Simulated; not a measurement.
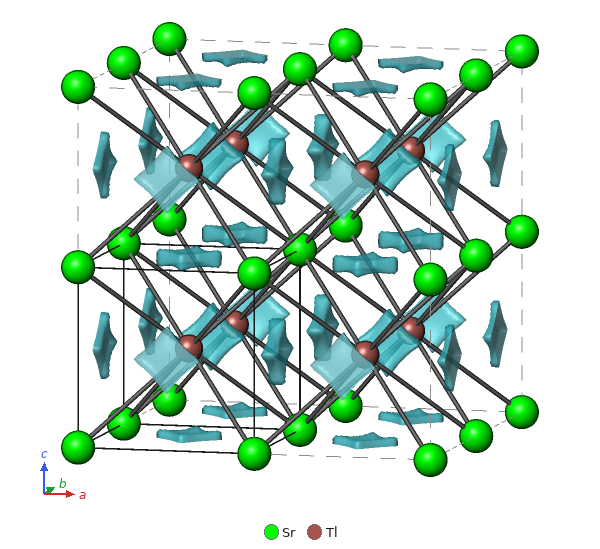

The teal surface encloses the points that the centre of a probe sphere of radius 0.20 Å can occupy in SrTl (Pm-3m, No. 221), computed on a grid of about 0.11 Å (2×2×2 cells shown, view slightly off an axis; pale faces close the region where the box cuts it).

Hard-sphere model; metallic radii: Sr 2.15 Å, Tl 1.70 Å.

The cell is taken from a calculation's input that goes back to an entry of the Crystallography Open Database (an earlier step may have relaxed or displaced it).

```
Sr Tl
1.0
     4.03200    0.00000    0.00000
     0.00000    4.03200    0.00000
     0.00000    0.00000    4.03200
Sr Tl
1 1
Cartesian
  0.0000 0.0000 0.0000
  2.0160 2.0160 2.0160
```

Question: Describe the connectivity of the accessible space.

Answer: They are isolated pockets that do not connect across cells.

Question: What share of the cell can the probe's centre reach?

Answer: About 1.7 % of the volume (1.1 Å³ of 65.5 Å³).

Question: Give the largest included and the largest free sphere.

Answer: The largest sphere that fits anywhere has a diameter of 0.75 Å; the largest that can travel through the crystal, about 0.2 Å.

Question: How does the connectivity change as the probe shrinks?

Answer: Below a radius of about 0.12 Å the space forms a three-dimensional network. These are grid estimates, good to about 0.05 Å.

Cost: the run behind this (2 atoms in its input) took 41 s on one thread of Intel Xeon Platinum 8175M (Skylake/Cascade Lake), with a peak memory of 0.38 GiB. Command: `dft run input.yaml --threads 1 --pin off --max-ram 2048MiB --backend cpu --events-out ev --progress --plain --runs-dir out`. The host was shared, so the time is rough. The program was a development build.
